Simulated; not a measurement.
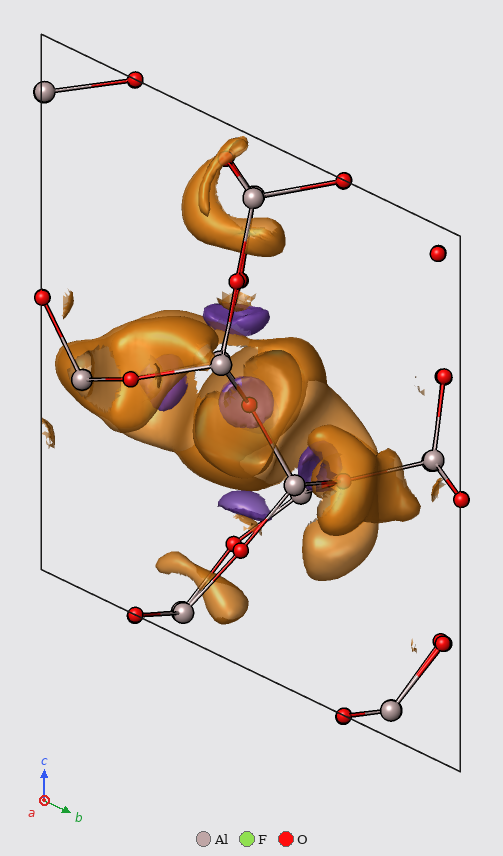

F on an oxygen site in Al2O3 (60-site supercell, charge +1 at the neutral defect's positions). Change of density from the neutral defect, for each electron removed, positive where density is lost: orange surfaces at +0.003 and purple ones at −0.003 1/Å³, in the supercell (defect at the centre) seen along the a axis (the regions close to the nuclei are left out). Cores are masked to 0.8 Å (Al), 0.6 Å (F) and 0.6 Å (O).

Host space group Pnnm; k mesh 2×2×1, Gaussian smearing of 0.05 eV; spin-polarised; the charge is compensated by a uniform background, with no correction for the cell's size. The whole host distorts in the relaxation (its database cell isn't a minimum at this level), so more than the defect changes. The F atom has relaxed 0.8 Å away from where it was put; distances are from its end position. The host cell comes from a database of computed structures, not from a measurement. Periodic copies of the defect are only 9.4 Å apart, so its states may overlap. The defect started at one place with small seeded moments; other sites and spin states weren't tried.

These are results of DFT PBE, scalar-relativistic, plane waves, PAW, not measurements.

Core electrons are frozen (PAW), so the fields are smoothed inside the atomic spheres.

Question: Where does the charge come from or go?

Answer: The map is the change of the whole density, so it holds the host's screening as well as the carrier: about 25 % of it stands above the even share that like atoms far from the site hold, and about 10 % lies on the four atoms within 2.1 Å of the site, out of 60. The largest shares are on the F atom at the site (under 10 %). Shares are sums over atomic cells sized by the Bader volumes. Neither charge state keeps a moment in this calculation; in the one with an odd electron count both spins share partly filled bands, which isn't shown to be the ground state. The neutral cell has no gap at its Fermi level: its highest electrons sit in a partly filled band, so moments needn't be whole; PBE's narrow gaps, its spreading of carriers and the small cell can add to this.

Run times: 4.4 min (charged defect), 9.9 s (perfect supercell) and 4.6 min (neutral defect), on 4 threads of Arm Neoverse V1, with other jobs on the host.
